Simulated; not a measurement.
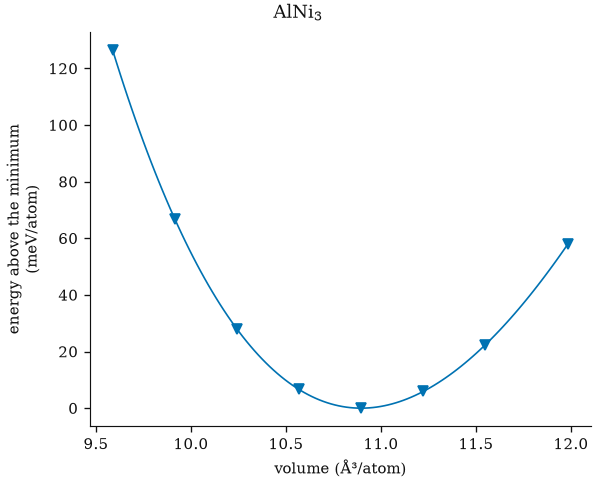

The picture above shows the energy above the minimum against volume for AlNi₃, space group Pm-3m (No. 221).

The given structure:
```xyz
4
Lattice="3.5191 0.0000 0.0000 0.0000 3.5191 0.0000 0.0000 0.0000 3.5191" Properties=species:S:1:pos:R:3 pbc="T T T"
Al    0.0000    0.0000    0.0000
Ni    0.0000    1.7595    1.7595
Ni    1.7595    0.0000    1.7595
Ni    1.7595    1.7595    0.0000
```

Calculation: third-order Birch-Murnaghan fit to density functional energies at scaled volumes of the given relaxed cell, shape and atoms relaxed at each volume (as far as symmetry leaves them free); energies count from the fitted minimum; plane waves with PAW datasets, Γ-centred k mesh. Level: PBEsol, collinear spin.

wave cutoff 420 eV; k mesh 12×12×12; occupations Gaussian; smearing width 0.1 eV.

From this curve and the settings, what does the calculation give for the pressure and largest moment at the same points?

The pressure falls from 34.77 GPa at volume 9.588 Å³/atom to −15.60 GPa at 11.985 Å³/atom, and changes sign near 10.89 Å³/atom. The largest moment rises from 0.17 μB at volume 9.588 Å³/atom to 0.28 μB at 11.985 Å³/atom.

```
volume (Å³/atom)  pressure (GPa)  largest moment (μB)
           9.588           34.77                 0.17
           9.915           23.79                 0.21
          10.241           14.50                 0.23
          10.568            6.65                 0.24
          10.895            0.00                 0.25
          11.222           -5.62                 0.26
          11.549          -10.38                 0.27
          11.985          -15.60                 0.28
```

Wall times with 4 atoms in the input, where recorded: PBEsol single point (7 runs), 16 to 30 s each; PBEsol cell relaxation, 52 s. They ran on one thread of various AMD EPYC, Arm Neoverse and Intel Xeon processors. Launch command: `dft run input.yaml --threads 1 --pin off --max-ram 2560MiB --backend cpu --events-out ev --progress --plain --runs-dir out`. Each time covers all that its run computed. The hosts were shared, and the program was a development build.
